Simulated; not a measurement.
**B12N12O: geometry relaxation (part 1 of 4)**

B12N12O (defect cell, 25 atoms in the cell), computed with DFT PBE+D3(BJ), scalar-relativistic, plane waves, PAW, no spin polarisation.

The structure derives from a Materials Project entry. It belongs to a series of runs on one base structure; here: O interstitial, charge +0, atoms relaxed at the host's cell.

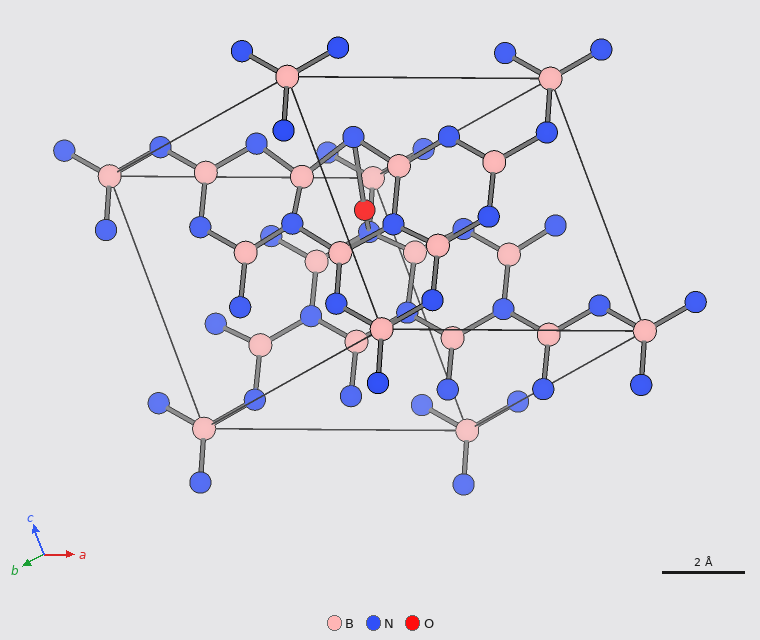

*The starting structure (ball-and-stick view of the cell of the calculation, seen at an oblique angle; bonded neighbours outside the cell are drawn too). An atom can appear more than once, as a periodic image.*

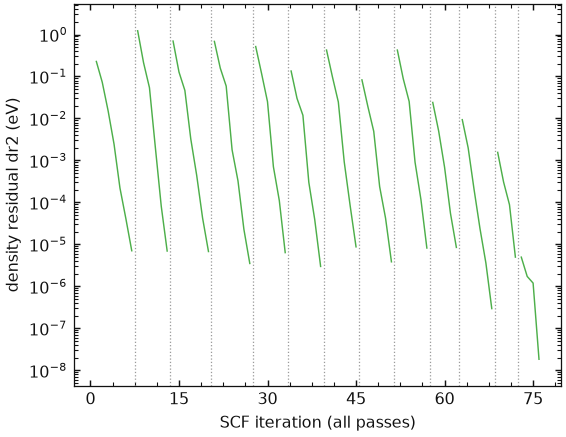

*Convergence of the self-consistent field: density residual dr2 against the SCF iteration. The dotted lines part the SCF passes of the relaxation: geometry steps, rejected trials and re-solves on a re-selected basis.*

The 13 passes take 4 to 7 iterations each, 76 in all.

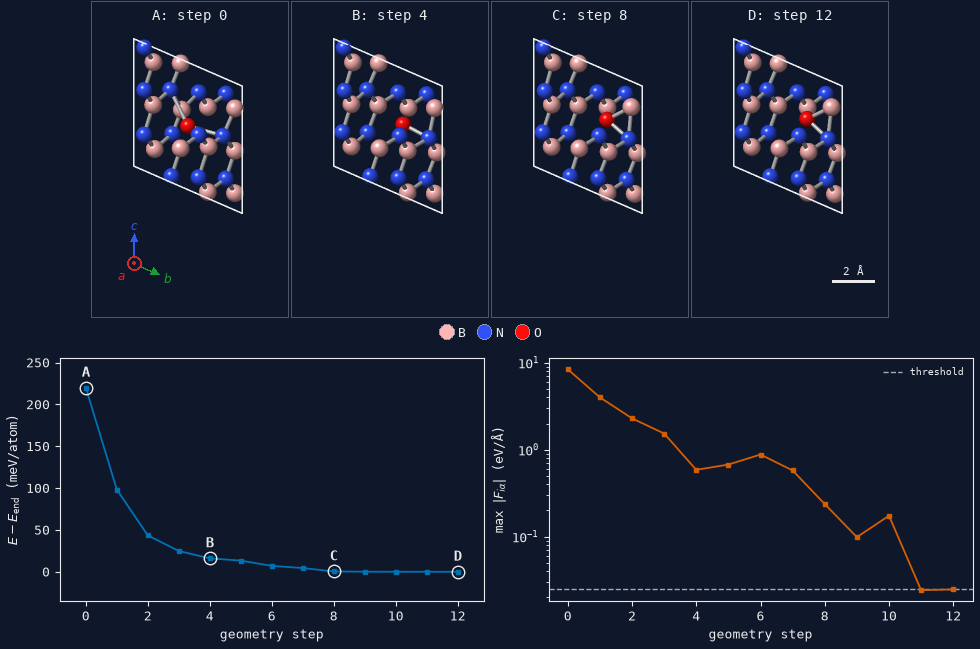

*Frames of the relaxation (ball-and-stick view of the cell of the calculation (origin shifted), along the a axis) above the curves, on which the letters mark them (the first geometry is step 0 here and step 1 in the log).*

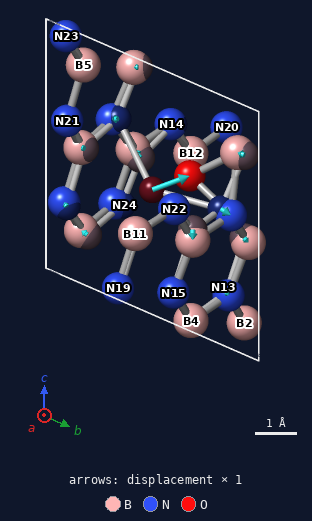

*Start (faint) and end (solid) with the displacements as teal arrows, at true length (ball-and-stick view of the cell of the calculation (origin shifted), along the a axis).*

The largest move is that of O25, 0.99 Å. Largest moves by element: O 0.99 Å, N 0.29 Å, B 0.28 Å. The cell doesn't change. Among the contacts that change: B10–O25 2.551 → 1.482 Å, N16–O25 2.025 → 2.462 Å, N17–O25 1.846 → 1.534 Å, B7–N15 1.602 → 1.423 Å. New bonds form: B10–O25 (2.55 → 1.48 Å). Among the angles that change: B10–N17–O25 99.6° → 57.1°, B7–N17–O25 79.2° → 95.5°, N14–B6–N16 108.3° → 120.2°. The energy falls by 220 meV per atom in 12 geometry steps. Largest force component: 8.4 eV/Å at the start, 0.025 eV/Å at the end. (Atoms are counted from 1 in the order of the input.)

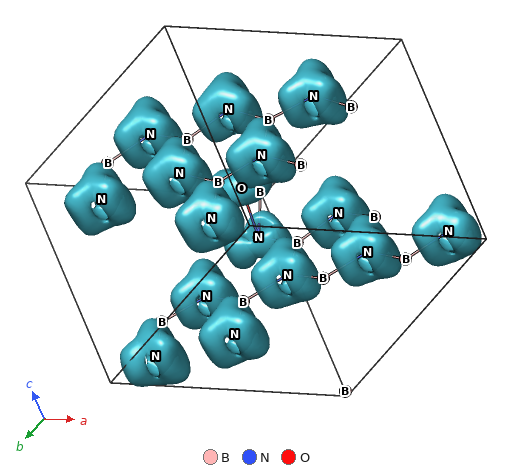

*Isosurface of the ELF at 0.75 (cyan), seen at an oblique angle. Only the valence region is drawn (cores and ρ < 0.01 e/Å³ removed). Sticks mark near contacts. The outline is the calculation cell.*

Along the contacts the grid gives the following. B–N (1.42 Å): the ELF peaks at about 0.90 between the atoms, which marks a polar covalent bond. B–O (1.48 Å): the ELF peaks at about 0.85 between the atoms (a shared but strongly polarised pair). In a PAW calculation such maps are meaningful between the atoms, not at the nuclei.

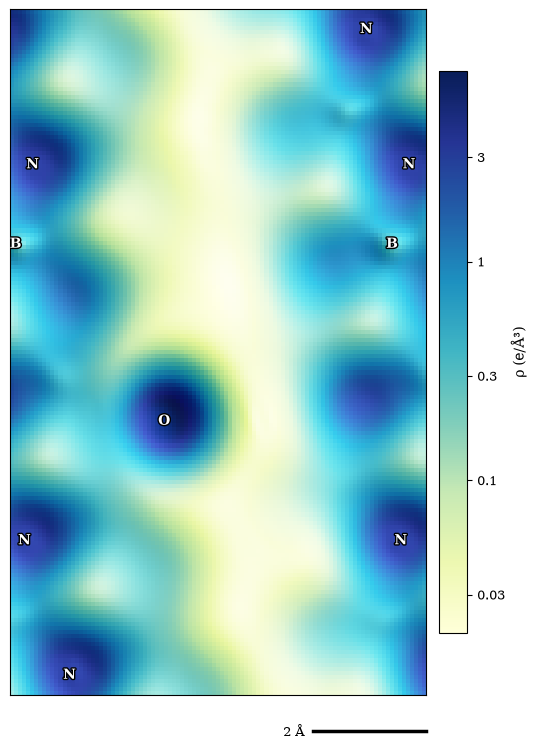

*Valence pseudo-density on the (110) plane of the calculation cell.*

The section cuts through B, N and O sites. B–N (1.44 Å): ρ is about 1.8 e/Å³ halfway. B–N (1.44 Å): ρ at the midpoint is about 1.8 e/Å³. Away from the nuclei the density in this plane falls to 0.02 e/Å³ at its lowest.

The input and output of the run follow.

## Input
```yaml
crystal:
  lattice:
    - [-3.7615274009, 3.3394822066, 4.3376638254]
    - [3.7615274009, 3.3394822066, -4.3376638254]
    - [-3.7615274009, -3.3394822066, -4.3376638254]
  atoms:
    - { symbol: B, position: [0.5001912388, 0.2469610784, 0.7470473291] }
    - { symbol: B, position: [0.3333333333, 0.9999465631, 0.3332798964] }
    - { symbol: B, position: [0.6666666667, 0.9999465631, 0.6666132298] }
    - { symbol: B, position: [0.5, 0.7499465631, 0.2499465631] }
    - { symbol: B, position: [0.8333333333, 0.2499465631, 0.0832798964] }
    - { symbol: B, position: [0.3308831911, 0.5105230469, 0.8071370133] }
    - { symbol: B, position: [0.8558371989, 0.7573146433, 0.608750746] }
    - { symbol: B, position: [0.1642565983, 0.2614649705, 0.4055065471] }
    - { symbol: B, position: [0.6666666667, 0.4999465631, 0.1666132298] }
    - { symbol: B, position: [1.0, 0.9999465631, 0.9999465631] }
    - { symbol: B, position: [1.0, 0.4999465631, 0.4999465631] }
    - { symbol: B, position: [0.1666666667, 0.7499465631, 0.9166132298] }
    - { symbol: "N", position: [0.5, 0.9167034419, 0.4167034419] }
    - { symbol: "N", position: [0.3333333333, 0.6667034419, 3.67752e-05] }
    - { symbol: "N", position: [0.6666666667, 0.6667034419, 0.3333701086] }
    - { symbol: "N", position: [0.4972760132, 0.4048425579, 0.9243268683] }
    - { symbol: "N", position: [0.8200550181, 0.8908236189, 0.7424099296] }
    - { symbol: "N", position: [0.3288590683, 0.164677739, 0.482927092] }
    - { symbol: "N", position: [0.8333333333, 0.4167034419, 0.2500367752] }
    - { symbol: "N", position: [0.1666666667, 0.9167034419, 0.0833701086] }
    - { symbol: "N", position: [0.6666666667, 0.1667034419, 0.8333701086] }
    - { symbol: "N", position: [1.0, 0.6667034419, 0.6667034419] }
    - { symbol: "N", position: [1.0, 0.1667034419, 0.1667034419] }
    - { symbol: "N", position: [0.1575196318, 0.4247738514, 0.5865575805] }
    - { symbol: O, position: [0.5694319426, 0.5675257237, 0.699594876] }
  host:
    lattice:
      - [0.0, 3.3394822066, 2.1688319127]
      - [1.253842467, 0.0, 2.1688319127]
      - [1.253842467, 3.3394822066, 0.0]
    atoms:
      - { symbol: B, position: [0.0001068738, 0.0001068738, 0.9998931262] }
      - { symbol: "N", position: [0.6665931162, 0.6665931162, 0.3334068838] }
basis:
  ecutwfc: 420
  xc_grid: 2
kpoints:
  mp_grid: { grid: [2, 2, 2], shift: [0.5, 0.5, 0.5] }
hamiltonian:
  xc: pbe
  dispersion: d3bj
scf:
  occupations: { method: gaussian, width: 0.01 }
output:
  forces: true
  stress: false
  eigenvalues: true
  charged_corrections:
    defect_position: [0.55902778, 0.55729167, 0.67881944]
    epsilon: [[6.5266, 0.0, 0.0], [0.0, 2.9802, 0.0], [0.0, 0.0, 6.5466]]
  write_density: true
  write_potential: true
  elf: true
  volumetric_format: npy
relax:
  adjacent_minimum: "off"
  f_tol: 0.025
  max_steps: 45
```

Command:
```bash
dft run input.yaml --threads 4 --pin off --max-ram 10240MiB --backend cpu --events-out ev --progress --plain --runs-dir out
```

## Log
```
Engine: dft, aarch64-unknown-linux-gnu
Pseudopotentials: kind: paw
Pseudopotential: B, paw, valence charge 3, recommended cutoff 420 eV (normal), B.paw
Pseudopotential: N, paw, valence charge 5, recommended cutoff 420 eV (normal), N.paw
Pseudopotential: O, paw, valence charge 6, recommended cutoff 420 eV (normal), O.paw
Functional definition: PBE
  parameter kappa = 0.804
  parameter beta = 0.06672455060314922
  exchange = pbe_x(kappa = kappa, mu = beta*pi^2/3)
  correlation = pbe_c(beta = beta)
Crystal: 25 atoms, lattice volume = 217.951 Å³
Basis set: ecut = 420 eV, 4277 PW (Γ), exchange–correlation on 90×90×90 points (8 copies of the dense FFT grid, shifted against one another)
Bands: 76, of which v1, the nominal top of the filled ones, is band 51 counted from 1 (50 counted from 0)
Symmetry: 1 space group operations
Space group: P1 (ITA 1), of the structure as read, at distance tolerance 6.0e-5 Å
k-points: 4 of 8 (time reversal used)
Non-local potential: B, projectors of the file, l = 0: 2, l = 1: 2, l = 2: 1
Non-local potential: N, projectors of the file, l = 0: 2, l = 1: 2, l = 2: 1
Non-local potential: O, projectors of the file, l = 0: 2, l = 1: 2, l = 2: 1
PAW form: soft (Blöchl's): semilocal exchange-correlation on the pseudo side does not see the compensation charge
PAW one-centre angular grid: B, 110 points (default); XC on 64 Gauss nodes
PAW one-centre angular grid: N, 110 points (default); XC on 64 Gauss nodes
PAW one-centre angular grid: O, 110 points (default); XC on 64 Gauss nodes
Initial density: superposition of atomic densities (neutral atoms: chi_scale 0, normalization atom), corrected by the library's trained network
Initial wavefunctions: pseudopotential atomic-orbital guess
Functional: x = pbe(κ = 0.804, μ = 0.2195149727645171), c = pbe(β = 0.06672455060314922)
SCF iter   1: F=—  HF=-7070.093300 eV  |F-HF|=—  |Δ(HF+E_count)|=         —  Δρ=1.42e-2  dr2=2.28e-1  ethr=1.77e-3  ⟨swp⟩=6.2  Hψ=1399  notcnv=0  defer=35
preconditioner: auto → Resta (q_TF=auto, 2.404 Å⁻¹)  ε∞=3.7  [insulator: Δε(μ)=0.550 eV  Ē_g=15.580 eV  σ=0.010 eV  W_gap=1.00  n_scr=58 (ndim 8)  ℏωp=25.4 eV  f_vac=0.013  D(μ)=0.00/eV (n_scr^D=0)  ε∞_Penn≈3.7]
SCF iter   2: F=—  HF=-7070.066924 eV  |F-HF|=—  |Δ(HF+E_count)|=   2.64e-2  Δρ=6.69e-3  dr2=7.30e-2  ethr=2.24e-4  ⟨swp⟩=2.5  Hψ=490  notcnv=0  defer=68
SCF iter   3: F=—  HF=-7070.058541 eV  |F-HF|=—  |Δ(HF+E_count)|=   8.38e-3  Δρ=3.37e-3  dr2=1.51e-2  ethr=7.16e-5  ⟨swp⟩=2.5  Hψ=413  notcnv=0  defer=68
SCF iter   4: F=—  HF=-7070.057485 eV  |F-HF|=—  |Δ(HF+E_count)|=   1.06e-3  Δρ=1.27e-3  dr2=2.44e-3  ethr=1.48e-5  ⟨swp⟩=2.0  Hψ=272  notcnv=0  defer=68
SCF iter   5: F=—  HF=-7070.057506 eV  |F-HF|=—  |Δ(HF+E_count)|=   2.09e-5  Δρ=3.49e-4  dr2=2.21e-4  ethr=2.39e-6  ⟨swp⟩=2.8  Hψ=444  notcnv=0  defer=68
SCF iter   6: F=—  HF=-7070.057578 eV  |F-HF|=—  |Δ(HF+E_count)|=   7.15e-5  Δρ=1.30e-4  dr2=4.14e-5  ethr=2.16e-7  ⟨swp⟩=2.5  Hψ=418  notcnv=0  defer=68
SCF iter   7: F=-7070.057583 eV  HF=-7070.057582 eV  |F-HF|=5.62e-7  |Δ(HF+E_count)|=   4.37e-6  Δρ=6.52e-5  dr2=7.07e-6  ethr=1.53e-8  ⟨swp⟩=22.2  Hψ=3065  notcnv=0
SCF 1 converged in 7 iterations: F = -7070.057583 eV  dr2 = 7.07e-6
  greatest PAW one-centre occupation: 0.900 electrons in one spin orbital (limit 2), on the O atom at site 24 (counted from 0), in its partial waves of l = 0
relax step   1: F+E_penalty+E_count = -7070.05758251 eV  Δ(F+E_penalty+E_count) = +0.000e0 eV  max|allowed force component| = 8.399e0 eV/Å  Δτ_max = 0.0000 Å  (7 SCF iters, dr2 threshold 1.56e-5 eV, accepted)
Initial density: handed on by an earlier stage of this run
Initial wavefunctions: those handed on with the density
iter 1 solved again at ethr=1.21e-3 eV; its pass at ethr=3.10e-3 eV (dr2=1.24e0 eV) is discarded
SCF iter   1: F=—  HF=-7073.357187 eV  |F-HF|=—  |Δ(HF+E_count)|=         —  Δρ=3.62e-2  dr2=1.23e0  ethr=1.21e-3  ⟨swp⟩=1.0  Hψ=1134  notcnv=0  defer=66
preconditioner: auto → Resta (q_TF=auto, 2.404 Å⁻¹)  ε∞=3.6  [insulator: Δε(μ)=1.466 eV  Ē_g=15.643 eV  σ=0.010 eV  W_gap=1.00  n_scr=58 (ndim 8)  ℏωp=25.4 eV  f_vac=0.010  D(μ)=0.00/eV (n_scr^D=0)  ε∞_Penn≈3.6]
SCF iter   2: F=—  HF=-7073.126067 eV  |F-HF|=—  |Δ(HF+E_count)|=   2.31e-1  Δρ=1.71e-2  dr2=2.13e-1  ethr=1.20e-3  ⟨swp⟩=2.0  Hψ=407  notcnv=0  defer=66
SCF iter   3: F=—  HF=-7073.107567 eV  |F-HF|=—  |Δ(HF+E_count)|=   1.85e-2  Δρ=5.89e-3  dr2=5.41e-2  ethr=2.09e-4  ⟨swp⟩=2.0  Hψ=489  notcnv=0  defer=68
SCF iter   4: F=—  HF=-7073.100406 eV  |F-HF|=—  |Δ(HF+E_count)|=   7.16e-3  Δρ=1.43e-3  dr2=2.03e-3  ethr=5.31e-5  ⟨swp⟩=2.2  Hψ=472  notcnv=0  defer=68
SCF iter   5: F=—  HF=-7073.100777 eV  |F-HF|=—  |Δ(HF+E_count)|=   3.71e-4  Δρ=2.07e-4  dr2=8.08e-5  ethr=1.99e-6  ⟨swp⟩=2.0  Hψ=509  notcnv=0  defer=68
SCF iter   6: F=-7073.100813 eV  HF=-7073.100808 eV  |F-HF|=4.78e-6  |Δ(HF+E_count)|=   3.16e-5  Δρ=5.41e-5  dr2=6.96e-6  ethr=7.92e-8  ⟨swp⟩=20.2  Hψ=3283  notcnv=0
SCF 2 converged in 6 iterations: F = -7073.100813 eV  dr2 = 6.96e-6
  greatest PAW one-centre occupation: 0.894 electrons in one spin orbital (limit 2), on the O atom at site 24 (counted from 0), in its partial waves of l = 0
relax step   2: F+E_penalty+E_count = -7073.10081318 eV  Δ(F+E_penalty+E_count) = -3.043e0 eV  max|allowed force component| = 3.995e0 eV/Å  Δτ_max = 0.1987 Å  (6 SCF iters, dr2 threshold 1.00e-4 eV, accepted)
iter 1 solved again at ethr=6.87e-4 eV; its pass at ethr=3.10e-3 eV (dr2=7.01e-1 eV) is discarded
SCF iter   1: F=—  HF=-7074.570720 eV  |F-HF|=—  |Δ(HF+E_count)|=         —  Δρ=3.05e-2  dr2=6.98e-1  ethr=6.87e-4  ⟨swp⟩=1.0  Hψ=1120  notcnv=0  defer=68
preconditioner: auto → Resta (q_TF=auto, 2.404 Å⁻¹)  ε∞=3.6  [insulator: Δε(μ)=2.158 eV  Ē_g=15.713 eV  σ=0.010 eV  W_gap=1.00  n_scr=58 (ndim 8)  ℏωp=25.4 eV  f_vac=0.011  D(μ)=0.00/eV (n_scr^D=0)  ε∞_Penn≈3.6]
SCF iter   2: F=—  HF=-7074.472403 eV  |F-HF|=—  |Δ(HF+E_count)|=   9.83e-2  Δρ=1.48e-2  dr2=1.28e-1  ethr=6.84e-4  ⟨swp⟩=2.0  Hψ=401  notcnv=0  defer=68
SCF iter   3: F=—  HF=-7074.475609 eV  |F-HF|=—  |Δ(HF+E_count)|=   3.21e-3  Δρ=5.12e-3  dr2=4.66e-2  ethr=1.26e-4  ⟨swp⟩=2.0  Hψ=472  notcnv=0  defer=68
SCF iter   4: F=—  HF=-7074.469658 eV  |F-HF|=—  |Δ(HF+E_count)|=   5.95e-3  Δρ=1.67e-3  dr2=3.26e-3  ethr=4.56e-5  ⟨swp⟩=2.0  Hψ=540  notcnv=0  defer=68
SCF iter   5: F=—  HF=-7074.469627 eV  |F-HF|=—  |Δ(HF+E_count)|=   3.05e-5  Δρ=5.34e-4  dr2=4.44e-4  ethr=3.20e-6  ⟨swp⟩=2.0  Hψ=560  notcnv=0  defer=68
SCF iter   6: F=—  HF=-7074.469696 eV  |F-HF|=—  |Δ(HF+E_count)|=   6.91e-5  Δρ=1.36e-4  dr2=4.26e-5  ethr=9.80e-8  ⟨swp⟩=19.2  Hψ=2845  notcnv=0
SCF iter   7: F=-7074.469716 eV  HF=-7074.469714 eV  |F-HF|=2.16e-6  |Δ(HF+E_count)|=   1.74e-5  Δρ=5.47e-5  dr2=6.77e-6  ethr=4.18e-8  ⟨swp⟩=12.8  Hψ=2667  notcnv=0
SCF 3 converged in 7 iterations: F = -7074.469716 eV  dr2 = 6.77e-6
  greatest PAW one-centre occupation: 0.890 electrons in one spin orbital (limit 2), on the O atom at site 24 (counted from 0), in its partial waves of l = 0
relax step   3: F+E_penalty+E_count = -7074.46971578 eV  Δ(F+E_penalty+E_count) = -1.369e0 eV  max|allowed force component| = 2.293e0 eV/Å  Δτ_max = 0.1962 Å  (7 SCF iters, dr2 threshold 1.00e-4 eV, accepted)
iter 1 solved again at ethr=6.75e-4 eV; its pass at ethr=3.10e-3 eV (dr2=6.89e-1 eV) is discarded
```

Time and hardware: the PBE+D3(BJ) relaxation behind this (25 atoms in its input) needed 43 s of wall time on 4 threads of Arm Neoverse V1, with a peak memory of 0.6 GiB. The machine was shared with other jobs. The program was a development build.
